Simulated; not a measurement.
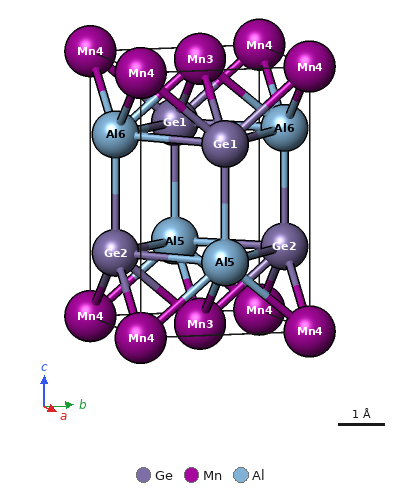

Figure 1. The structure of run 1 (ball-and-stick view of the cell of the calculation, seen slightly off an axis; atoms are numbered from 1 in the order of the input). An atom can appear more than once, as a periodic image.

# MnAlGe: one change and its effect

System: MnAlGe (6 atoms in the cell).
Method of run 1: Kohn-Sham DFT of a periodic cell, PBEsol, JTH PAW, spin-polarised (unnamed code).

The structure derives from an entry of the Crystallography Open Database. Text and figures count atoms from 1; the logs count them from 0 in places.

**The input, run 1**
```yaml
crystal:
  lattice:
    - [3.914, 0.0, 0.0]
    - [0.0, 3.914, 0.0]
    - [0.0, 0.0, 5.933]
  atoms:
    - { symbol: Ge, position: [0.0, 0.5, 0.72] }
    - { symbol: Ge, position: [0.5, 0.0, 0.28] }
    - { symbol: Mn, position: [0.5, 0.5, 0.0], spin: 4.0 }
    - { symbol: Mn, position: [0.0, 0.0, 0.0], spin: 4.0 }
    - { symbol: Al, position: [0.0, 0.5, 0.273] }
    - { symbol: Al, position: [0.5, 0.0, 0.727] }
hamiltonian:
  xc: pbesol
  pseudopotentials: { kind: paw, source: jth, xc_functional: pbe }
magnetization:
  spin_polarized: true
kpoints:
  mp_grid: { grid: [7, 7, 5] }
scf:
  occupations: { method: fermi_dirac, width: 0.05 }
output:
  forces: true
  stress: true
  eigenvalues: true
relax:
  f_tol: 0.01
  max_steps: 40
  cell: { stress_tol: 0.05 }
```

Launched with:
```bash
dft run input.yaml --threads 2 --pin off --max-ram 5632MiB --backend cpu --events-out ev --progress --plain --runs-dir out
```

Hardware: 2 threads of AMD EPYC (Zen 5), 16 GiB of memory available, shared host.

**Output, shortened to warnings, some set-up lines, iterations and results (run 1)**
```
Warning: [file] the checks of this Ge dataset prove no rule for summing its radial tables, as where they were carried onto another mesh than they were made on, and Gregory's rule is taken, under which a leading mesh point left out moves its sums only by what lay on the interval it spanned. That does not make them correct, and they differ from Quantum ESPRESSO's on this file; a re-export a …
Warning: [file] the checks of this Mn dataset prove no rule for summing its radial tables, as where they were carried onto another mesh than they were made on, and Gregory's rule is taken, under which a leading mesh point left out moves its sums only by what lay on the interval it spanned. That does not make them correct, and they differ from Quantum ESPRESSO's on this file; a re-export a …
Warning: [file] the checks of this Al dataset prove no rule for summing its radial tables, as where they were carried onto another mesh than they were made on, and Gregory's rule is taken, under which a leading mesh point left out moves its sums only by what lay on the interval it spanned. That does not make them correct, and they differ from Quantum ESPRESSO's on this file; a re-export a …
Basis set: ecut = 1290 eV, 9527 PW (Γ), exchange–correlation on 96×96×144 points (8 copies of the dense FFT grid, shifted against one another)
Symmetry: 16 space group operations
k-points: 30 of 245
Initial density: superposition of atomic densities (chi_scale 0.1, normalization cell)
[...]
SCF iter   1: F=—  HF=-17290.041132 eV  |F-HF|=—  |Δ(HF+E_count)|=         —  Δρ=6.98e-2 (↑6.98e-2 ↓2.98e-2)  dr2=6.63e0  dr2_m=8.59e-1  M=5.492 μB ∫|m|=6.273 μB  β_m=0.30  …
SCF iter   2: F=—  HF=-17289.837598 eV  |F-HF|=—  |Δ(HF+E_count)|=   2.04e-1  Δρ=3.51e-2 (↑3.51e-2 ↓2.21e-2)  dr2=1.76e0  dr2_m=3.76e-1  M=5.294 μB ∫|m|=6.175 μB  β_m=0.41  …
SCF iter   3: F=—  HF=-17289.942911 eV  |F-HF|=—  |Δ(HF+E_count)|=   1.05e-1  Δρ=2.06e-2 (↑2.06e-2 ↓1.66e-2)  dr2=6.29e-1  dr2_m=2.04e-1  M=4.909 μB ∫|m|=5.822 μB  β_m=0.59  …
SCF iter   4: F=—  HF=-17290.150412 eV  |F-HF|=—  |Δ(HF+E_count)|=   2.08e-1  Δρ=9.78e-3 (↑7.26e-3 ↓9.78e-3)  dr2=1.12e-1  dr2_m=5.58e-2  M=4.212 μB ∫|m|=5.016 μB  β_m=0.85  …
SCF iter   5: F=—  HF=-17290.257059 eV  |F-HF|=—  |Δ(HF+E_count)|=         —  Δρ=1.17e-2 (↑1.17e-2 ↓7.95e-3)  dr2=2.51e-2  dr2_m=7.62e-2  M=3.512 μB ∫|m|=4.053 μB  β_m=0.85  …
[... 54 lines ...]
SCF iter   5: F=—  HF=-17290.423256 eV  |F-HF|=—  |Δ(HF+E_count)|=  1.13e-10  Δρ=2.43e-7 (↑1.15e-7 ↓2.43e-7)  dr2=6.92e-11  dr2_m=9.32e-12  M=3.451 μB ∫|m|=3.857 μB  β_m=0.84 …
SCF iter   6: F=—  HF=-17290.423256 eV  |F-HF|=—  |Δ(HF+E_count)|=  1.46e-10  Δρ=9.80e-8 (↑8.71e-8 ↓9.80e-8)  dr2=3.19e-12  dr2_m=6.10e-12  M=3.451 μB ∫|m|=3.857 μB  β_m=0.92 …
SCF iter   7: F=-17290.423256 eV  HF=-17290.423256 eV  |F-HF|=5.09e-11  |Δ(HF+E_count)|=  2.91e-11  Δρ=1.01e-7 (↑6.77e-8 ↓1.01e-7)  dr2=3.75e-11  dr2_m=2.73e-13  M=3.451 μB …
SCF 6 converged in 7 iterations: F = -17290.423256 eV  dr2 = 3.75e-11
relax step   6: F+E_penalty+E_count = -17290.42325560 eV  Δ(F+E_penalty+E_count) = +7.188e-4 eV  max|allowed force component| = 7.784e-4 eV/Å  Δτ_max = 0.0000 Å  P = -0.008 …
basis re-selected at this cell: Δ(F+E_penalty+E_count) = +7.188e-4 eV, ΔP = -0.003 GPa vs the last step (what re-selecting the basis moved, of the pressure what is left beyond the Pulay correction that the steps carried, after the strain that the cell walked since its last selection, with what the …
SCF converged after 7 iterations
Magnetization: 3.4514 μB (33.7257 up, 30.2743 down)
Absolute magnetization: 3.8555 μB (∫|ρ↑−ρ↓|, with the PAW one-centre terms)
Spin contamination: 0.0989 ħ² per cell (⟨S²⟩ above its minimum at these occupations)
Per-site moments (μB) at R_I (Å): [(-0.04285397141798793, 1.03163238882816), (-0.042853971417988294, 1.03163238882816), (1.7193039550288907, 1.03163238882816), (1.7193039550288907, 1.03163238882816), (-0.016579067288669612, 1.0405344967598045), (-0.016579067288669484, 1.0405344967598045)]
Free energy (F): -17290.423256 eV
Harris-Foulkes:  -17290.423256 eV  (|F-HF|=5.09e-11)
Internal energy: -17290.396253 eV  (E = F + TS)
E sigma→0 (E₀):  -17290.409754 eV
Entropy (-TS):   -0.027003 eV (-4.500 meV/atom)
Fermi energy:    14.428150 eV
--- Per-component energies (eV) ---
  E_band       = -568.609382
  E_kinetic    = 1109.621671
  E_local      = -8311.285885  (includes V_loc(G=0)·N_el)
  E_nonlocal   = -706.690355
  E_hartree    = 3162.710676
  E_xc         = -392.097635
  E_vxc        = -491.574439  (∫ρ·V_xc dr)
  E_paw        = -6107.113738  (= ΣΔE_a)
  E_vpaw       = 1505.898343  (= ΣTr[D̂ρ^β])
  E_aug_tail   = 0.000353  (compensation charges beyond the density's cutoff)
  E_ewald      = -6047.755190
  E_core_change = 2.213851  (= ΣΔE_core)
  E_smearing   = -0.027003  (= −TS)
  E_closure    = -0.000000  (closes the sum)
  Σ components = -17290.423256   (vs F -17290.423256, Δ=0.00e0)
--- Forces (eV/Å), atoms counted from 1 ---
  atom   1  Ge     0.00000000     0.00000000     0.00077844
  atom   2  Ge     0.00000000     0.00000000    -0.00077844
  atom   3  Mn     0.00000000     0.00000000    -0.00000000
  atom   4  Mn     0.00000000     0.00000000     0.00000000
  atom   5  Al     0.00000000     0.00000000     0.00013408
  atom   6  Al     0.00000000     0.00000000    -0.00013408
  max |Σ_I F_I| component: 0.00e0 eV/Å
--- Stress (GPa, compression-positive) ---
       -0.015155       0.000000       0.000000
        0.000000      -0.015155       0.000000
[...]
```

For run 2 the input was changed thus:
```diff
-  pseudopotentials: { kind: paw, source: jth, xc_functional: pbe }
+  pseudopotentials: { kind: paw, source: dft }
```

What does this change do to the results?

The total energies belong to different models, so their difference says nothing on which is more stable or more accurate. The volume per atom goes from 14.42 to 14.38 Å³. The SCF takes 51 iterations over all geometry steps against 52. The default cutoff goes from 1290 to 900 eV with the change.

**Output, shortened to warnings, some set-up lines, iterations and results (run 2)**
```
Basis set: ecut = 900 eV, 5561 PW (Γ), exchange–correlation on 80×80×120 points (8 copies of the dense FFT grid, shifted against one another)
Symmetry: 16 space group operations
k-points: 30 of 245
Initial density: superposition of atomic densities (chi_scale 0.1, normalization cell)
[...]
SCF iter   1: F=—  HF=-21088.719980 eV  |F-HF|=—  |Δ(HF+E_count)|=         —  Δρ=4.49e-2 (↑3.53e-2 ↓4.49e-2)  dr2=4.36e0  dr2_m=1.08e0  M=5.638 μB ∫|m|=6.549 μB  β_m=0.30  …
SCF iter   2: F=—  HF=-21089.218608 eV  |F-HF|=—  |Δ(HF+E_count)|=   4.99e-1  Δρ=3.93e-2 (↑2.93e-2 ↓3.93e-2)  dr2=3.55e0  dr2_m=8.01e-1  M=5.366 μB ∫|m|=6.328 μB  β_m=0.37  …
SCF iter   3: F=—  HF=-21089.760929 eV  |F-HF|=—  |Δ(HF+E_count)|=   5.42e-1  Δρ=2.15e-2 (↑2.15e-2 ↓1.64e-2)  dr2=8.02e-1  dr2_m=2.49e-1  M=4.570 μB ∫|m|=5.460 μB  β_m=0.55  …
SCF iter   4: F=—  HF=-21089.529040 eV  |F-HF|=—  |Δ(HF+E_count)|=   2.32e-1  Δρ=1.04e-2 (↑1.04e-2 ↓5.49e-3)  dr2=7.43e-2  dr2_m=2.95e-2  M=3.819 μB ∫|m|=4.520 μB  β_m=0.77  …
SCF iter   5: F=—  HF=-21089.847321 eV  |F-HF|=—  |Δ(HF+E_count)|=         —  Δρ=1.38e-2 (↑1.38e-2 ↓4.39e-3)  dr2=1.33e-1  dr2_m=6.31e-2  M=3.518 μB ∫|m|=4.068 μB  β_m=0.77  …
[... 53 lines ...]
SCF iter   5: F=—  HF=-21090.032515 eV  |F-HF|=—  |Δ(HF+E_count)|=  5.38e-10  Δρ=2.79e-7 (↑1.30e-7 ↓2.79e-7)  dr2=2.83e-10  dr2_m=1.42e-11  M=3.420 μB ∫|m|=3.812 μB  β_m=0.90 …
SCF iter   6: F=—  HF=-21090.032515 eV  |F-HF|=—  |Δ(HF+E_count)|=  1.06e-10  Δρ=8.31e-8 (↑8.31e-8 ↓7.35e-8)  dr2=6.19e-11  dr2_m=2.53e-13  M=3.420 μB ∫|m|=3.812 μB  β_m=0.95 …
SCF iter   7: F=-21090.032515 eV  HF=-21090.032515 eV  |F-HF|=1.09e-11  |Δ(HF+E_count)|=  7.28e-12  Δρ=4.27e-8 (↑2.96e-8 ↓4.27e-8)  dr2=3.03e-12  dr2_m=7.59e-14  M=3.420 μB …
SCF 6 converged in 7 iterations: F = -21090.032515 eV  dr2 = 3.03e-12
relax step   6: F+E_penalty+E_count = -21090.03251489 eV  Δ(F+E_penalty+E_count) = +2.683e-4 eV  max|allowed force component| = 2.106e-3 eV/Å  Δτ_max = 0.0000 Å  P = -0.013 …
basis re-selected at this cell: Δ(F+E_penalty+E_count) = +2.683e-4 eV, ΔP = -0.002 GPa vs the last step (what re-selecting the basis moved, of the pressure what is left beyond the Pulay correction that the steps carried, after the strain that the cell walked since its last selection, with what the …
SCF converged after 7 iterations
Magnetization: 3.4200 μB (41.7100 up, 38.2900 down)
Absolute magnetization: 3.8142 μB (∫|ρ↑−ρ↓|, with the PAW one-centre terms)
Spin contamination: 0.0965 ħ² per cell (⟨S²⟩ above its minimum at these occupations)
Per-site moments (μB) at R_I (Å): [(-0.041871640676562426, 1.0297938551285453), (-0.04187164067656232, 1.029793855128545), (1.6999328669840779, 1.029793855128545), (1.6999328669840779, 1.029793855128545), (-0.01570570051857319, 1.0403474702656428), (-0.015705700518572983, 1.040347470265643)]
Free energy (F): -21090.032515 eV
Harris-Foulkes:  -21090.032515 eV  (|F-HF|=1.09e-11)
Internal energy: -21090.006377 eV  (E = F + TS)
E sigma→0 (E₀):  -21090.019446 eV
Entropy (-TS):   -0.026138 eV (-4.356 meV/atom)
Fermi energy:    14.853008 eV
--- Per-component energies (eV) ---
  E_band       = -1491.614904
  E_kinetic    = 2505.000277
  E_local      = -11075.198061  (includes V_loc(G=0)·N_el)
  E_nonlocal   = -1337.328783
  E_hartree    = 4064.195668
  E_xc         = -804.266482
  E_vxc        = -816.640185  (∫ρ·V_xc dr)
  E_paw        = -5734.126456  (= ΣΔE_a)
  E_vpaw       = 1104.161069  (= ΣTr[D̂ρ^β])
  E_aug_tail   = -0.000719  (compensation charges beyond the density's cutoff)
  E_ewald      = -8710.584593
  E_core_change = 2.302773  (= ΣΔE_core)
  E_smearing   = -0.026138  (= −TS)
  E_closure    = 0.000000  (closes the sum)
  Σ components = -21090.032515   (vs F -21090.032515, Δ=0.00e0)
--- Forces (eV/Å), atoms counted from 1 ---
  atom   1  Ge    -0.00000000     0.00000000     0.00210557
  atom   2  Ge     0.00000000     0.00000000    -0.00210557
  atom   3  Mn     0.00000000     0.00000000     0.00000000
  atom   4  Mn     0.00000000     0.00000000    -0.00000000
  atom   5  Al     0.00000000     0.00000000    -0.00070486
  atom   6  Al    -0.00000000     0.00000000     0.00070486
  max |Σ_I F_I| component: 0.00e0 eV/Å
--- Stress (GPa, compression-positive) ---
       -0.018635      -0.000000      -0.000000
       -0.000000      -0.018635      -0.000000
[...]
```

**The two runs side by side**

| quantity | run 1 | run 2 |
| --- | --- | --- |
| outcome | converged | converged |
| free energy per atom (eV) | −2881.7372 | −3515.0054 |
| energy per atom, smearing taken to zero (eV) | −2881.7350 | −3515.0032 |
| gap on the mesh (eV) | 0.00 | 0.00 |
| net moment of the cell (μB) | 3.45 | 3.42 |
| absolute moment of the cell (μB) | 3.86 | 3.81 |
| pressure (GPa) | −0.01 | −0.01 |
| volume per atom (Å³) | 14.42 | 14.38 |
| largest force (eV/Å) | 0.001 | 0.002 |
| SCF iterations | 52 | 51 |
| irreducible k-points | 30 | 30 |
| wall time (shared host) | 2.1 min | 97 s |
